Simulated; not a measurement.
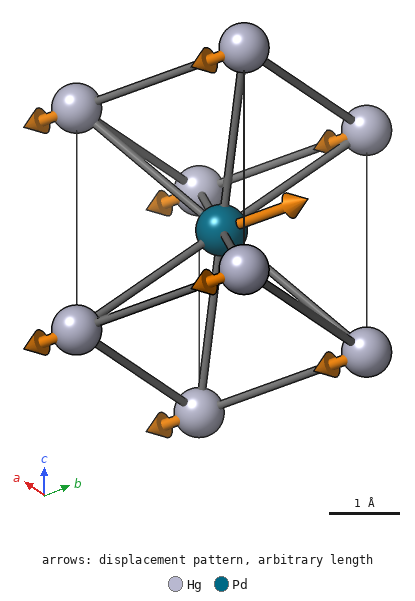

One vibrational mode of crystalline HgPd at the zone centre. The orange arrows are the displacements of the atoms (eigenvector over the root of the mass), of arbitrary overall length and sign. Style: ball-and-stick. Shown: the cell of the calculation, from a free direction.

All numbers below come from DFT LDA, scalar-relativistic, plane waves, PAW.

The input:
```yaml
crystal:
  lattice:
    - [2.9915768299, 0.0, 0.0]
    - [0.0, 2.9915768299, 0.0]
    - [0.0, 0.0, 3.6754770041]
  atoms:
    - { symbol: Hg, position: [0.0, 0.0, 0.0] }
    - { symbol: Pd, position: [0.5, 0.5, 0.5] }
basis:
  ecutwfc: 420
kpoints:
  mp_grid: { grid: [14, 14, 12] }
hamiltonian:
  xc: lda
scf:
  occupations: { method: fermi_dirac, width: 0.15 }
output:
  eigenvalues: true
phonons:
  method: dfpt
  eigenvectors: true
```

Run as
```bash
dft run input.yaml --threads 1 --pin off --max-ram 3072MiB --backend cpu --events-out ev --progress --plain --runs-dir out
```

The frequencies depend somewhat on the k-mesh and the smearing.

Give the symmetry, activity and frequency of this mode.

Answer. This is the E_u mode (doubly degenerate; one member of the set is drawn) at 132 cm⁻¹, the lowest optical level, infrared-active by symmetry. The Pd sublattice moves against the Hg sublattice, along b; the kinetic energy is shared as Pd 65 %, Hg 35 %. In this calculation the crystal has no gap, so free carriers would screen its infrared response.

Run time: a run of the LDA phonon calculation behind this took 1.8 min of wall time on one thread of Arm Neoverse V2, with a peak memory of 1.1 GiB. The host was shared, so the time is rough. The program was a development build.
